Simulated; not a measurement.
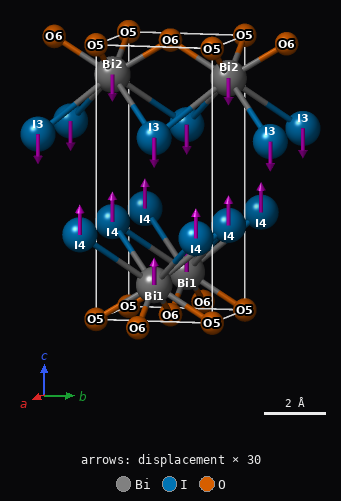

This is a relaxation of a crystal of BiIO (built on the measured structure type). The starting structure is drawn; purple arrows show the displacements (the part carried along by the change of the cell is left out), magnified 30 times.

Style: ball-and-stick. Shown: the cell of the calculation, slightly off an axis.

The calculation used an electronic-structure code, DFT, PBE-D3(BJ), plane waves, PAW.

Input
```yaml
crystal:
  lattice:
    - [3.985, 0.0, 0.0]
    - [0.0, 3.985, 0.0]
    - [0.0, 0.0, 9.129]
  atoms:
    - { symbol: Bi, position: [0.0, 0.5, 0.132] }
    - { symbol: Bi, position: [0.5, 0.0, 0.868] }
    - { symbol: I, position: [0.0, 0.5, 0.668] }
    - { symbol: I, position: [0.5, 0.0, 0.332] }
    - { symbol: O, position: [0.0, 0.0, 0.0] }
    - { symbol: O, position: [0.5, 0.5, 0.0] }
kpoints:
  mp_grid: { grid: [6, 6, 4] }
hamiltonian:
  xc: pbe
  dispersion: d3bj
scf:
  occupations: { method: fermi_dirac, width: 0.02 }
relax:
  f_tol: 0.005
  cell: {}
```

Command:
```bash
dft run input.yaml --threads 2 --pin off --max-ram 29491MiB --backend cpu --events-out ev --progress --plain --runs-dir out
```

What happened in the run?

Answer. The energy falls by 4.3 meV per atom in 3 accepted moves (4 points after the start). Largest force component: 0.52 eV/Å at the start, 0.0041 eV/Å at the end. The pressure goes from 1.74 to 0.02 GPa. At 1 point the geometry stayed and the basis and grid were re-selected for the new cell (energy shift of 0.3 meV per atom at most each time). The largest moves relative to the cell, 0.034 Å, are those of I3 and I4. I3 goes along −c. By element the largest moves are I 0.034 Å, Bi 0.031 Å. O stays in place. The drawn cell changes as follows: a = b 3.985 → 4.001 Å (+0.4 %), c 9.129 → 9.137 Å (+0.1 %); the volume changes by +0.9 %. Some distances before and after: Bi1–O5 2.329 → 2.352 Å, Bi1–I4 3.358 → 3.369 Å. The space group stays P4/nmm (No. 129).

The PBE-D3(BJ) relaxation behind this (6 atoms in its input) needed 24 s of wall time on 2 threads of AMD EPYC 7R13 (Zen 3). The host was shared, and the program was a development build.
